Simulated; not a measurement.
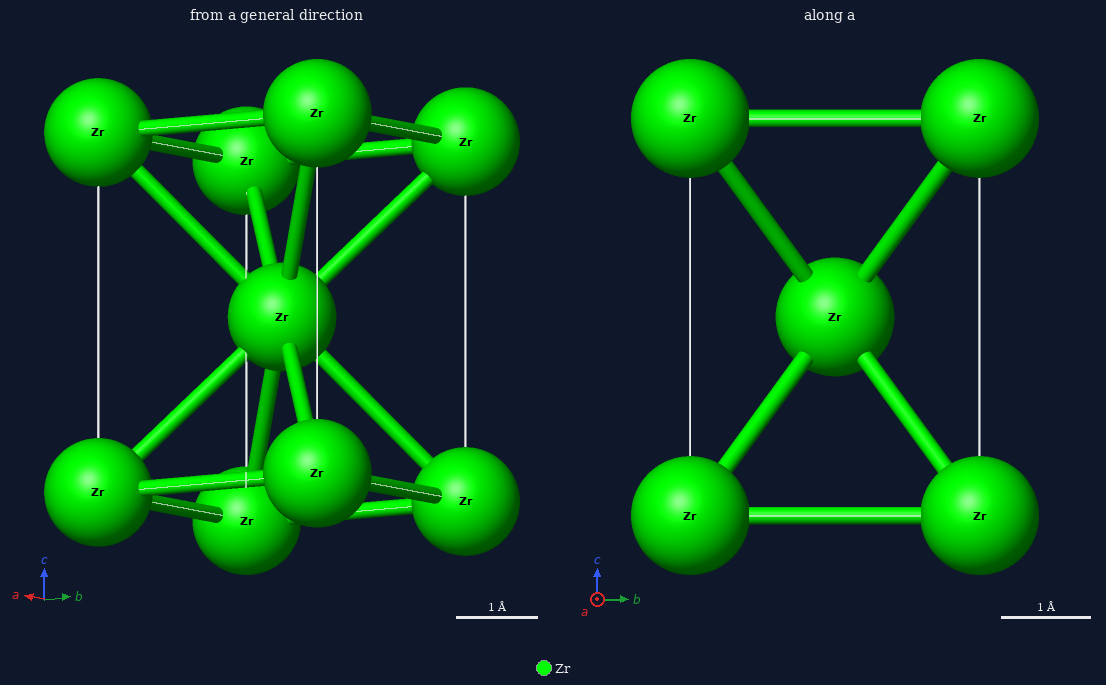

Shown here is a ball-and-stick view of the crystal, taken from a general direction and along the a axis. Atoms at the boundary of the conventional unit cell (the box) are drawn once for each face, edge or corner they touch.

Bonds shown: Zr–Zr up to 3.63 Å (cut-off distances).

> Give the number of atoms in the outlined cell.

2 (zirconium), counting shared atoms by their share.

> What lattice type does the structure have?

Body-centred tetragonal.

> Identify the space group.

I4/mmm (No. 139), with Zr on 2a.

> Does the bonding give isolated units, chains, sheets or a framework?

The bonds build a three-dimensional framework.

Provenance: a structure as deposited in the Crystallography Open Database. The cell was then strained or its atoms displaced on purpose. A calculation with the program used it as input.

At this level of theory the cell isn't at rest (stretched, at -10 GPa), so its distances can differ from those at equilibrium, the more so the softer the solid.

The LDA single point behind this took 6.8 s on one thread (processor not recorded). The command was `dft run input.yaml --threads 1 --pin off --max-ram 1228MiB --backend cpu --events-out ev --progress --plain --runs-dir out`. The program was a development build.
